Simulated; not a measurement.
System: CdS, space group F-43m (No. 216).

Input file:
```
crystal:
  lattice:
    - [0.0, 2.9633284104, 2.9633284104]
    - [2.9633284104, 0.0, 2.9633284104]
    - [2.9633284104, 2.9633284104, 0.0]
  atoms:
    - { symbol: Cd, position: [0.0, 0.0, 0.0] }
    - { symbol: S, position: [0.25, 0.25, 0.25] }
basis:
  ecutwfc: 420
kpoints:
  mp_grid: { grid: [8, 8, 8] }
hamiltonian:
  xc: pbe
scf:
  occupations: { method: fixed }
output:
  eigenvalues: true
phonons:
  method: dfpt
  dielectric: true
  rigid_motions: translations
  eigenvectors: true
```

Command:
```bash
dft run input.yaml --threads 1 --pin off --max-ram 2560MiB --backend cpu --events-out ev --progress --plain --runs-dir out
```

Computed with an electronic-structure code: optical phonons of an insulator on the approach to the zone centre along x, y and z with the field of polar modes, imaginary frequencies are negative; plane waves with PAW datasets. Level: PBE, no spin polarisation.

- wave cutoff: 420 eV
- k mesh: 8×8×8
- occupations: fixed
- pressure: 0 GPa

Predict the polar optical modes, transverse and longitudinal, approaching the zone centre along x.

The transverse (TO, twofold) lines lie at 216.0 and the longitudinal (LO) ones at 277.2 cm⁻¹, the same along x, y and z by the cubic symmetry.

```json
{"at": "x", "frequency (cm⁻¹)": "216.0", "degeneracy": "2", "dipole strength ((D/Å)²/amu)": "9.21"}
{"at": "x", "frequency (cm⁻¹)": "277.2", "degeneracy": "1", "dipole strength ((D/Å)²/amu)": "4.6"}
```

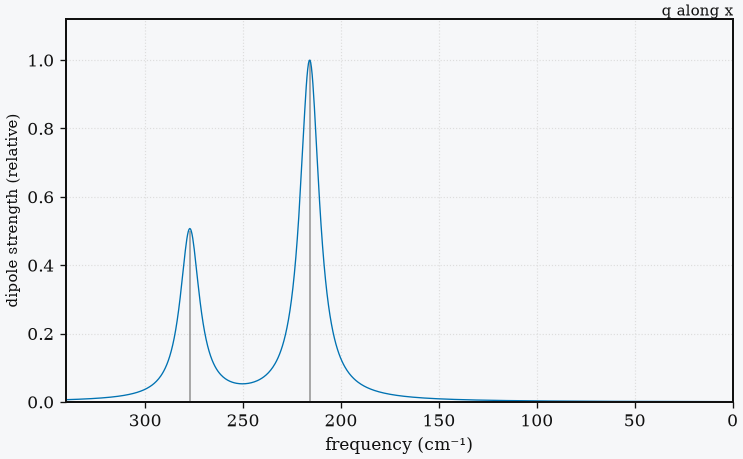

Lines are broadened by Lorentzians of 12 cm⁻¹ full width; the spectrum is scaled to its strongest line.

Note: response not fully shown to be converged on the k mesh.

Timing: the PBE phonon run behind this took 2.5 min on one thread of Intel Xeon at 2.5 GHz (Skylake/Cascade Lake), with a peak memory of 0.71 GiB. The host was shared with other jobs. The program was a development build.
